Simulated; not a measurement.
System: Li₂HfN₂, space group P-3m1, 5 atoms in the cell, relaxed with r2SCAN.

Space group P-3m1 (No. 164). a = 3.244 Å, b = 3.244 Å, c = 5.423 Å, α = 90.00°, β = 90.00°, γ = 120.00°
```json
{"atom": "Li", "site": "2d", "symmetry": "3m.", "x": "0.6667", "y": "0.3333", "z": "0.3835"}
{"atom": "Hf", "site": "1a", "symmetry": "-3m.", "x": "0.0000", "y": "0.0000", "z": "0.0000"}
{"atom": "N", "site": "2d", "symmetry": "3m.", "x": "0.6667", "y": "0.3333", "z": "0.7784"}
```

Level of theory: PBE, built-in PAW set, no spin polarisation, no spin-orbit coupling, 12×12×6 k mesh, 420 eV cutoff.

What does the calculation give for the electronic structure? The path is Γ–M–K–Γ–A–L–H–A|L–M|H–K.

A semiconductor. The gap along this path is 1.87 eV and indirect, from the valence-band top at Γ to the conduction-band bottom at L; the smallest direct gap is 2.69 eV, at L. Two bands meet at the valence-band top at Γ: it is doubly degenerate (spin aside). The direct gaps are 3.26 eV at M, 4.82 eV at K and 3.49 eV at Γ. Within the window shown, the tallest peak of the filled states lies 2.6 eV under the valence-band top, at about 4.6 states per eV and cell.

Spin-orbit coupling is left out, which matters for Hf. LDA, GGA and most meta-GGA functionals understate gaps. The cell comes from a database of computed structures, and whether it is the stable form of this composition wasn't checked.

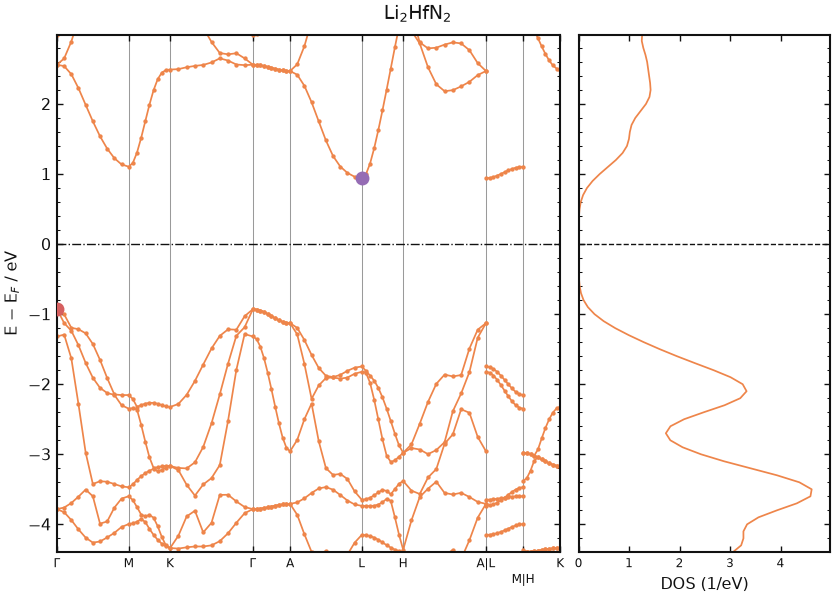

Band structure and density of states. Energies are counted from the Fermi level. The DOS curve is built from the levels of the k mesh with Gaussians 0.55 eV wide, which also blur the band edges; ripples of that width can come from the mesh.

Cost: the PBE band structure behind this (5 atoms in its input) took 1.4 s of wall time on 4 threads of Intel Xeon 6975P-C (Granite Rapids). The command was `dft run input.yaml --threads 4 --pin off --max-ram 5529MiB --backend cpu --events-out ev --progress --plain --runs-dir out`. The host was shared with other jobs. The program was a development build.
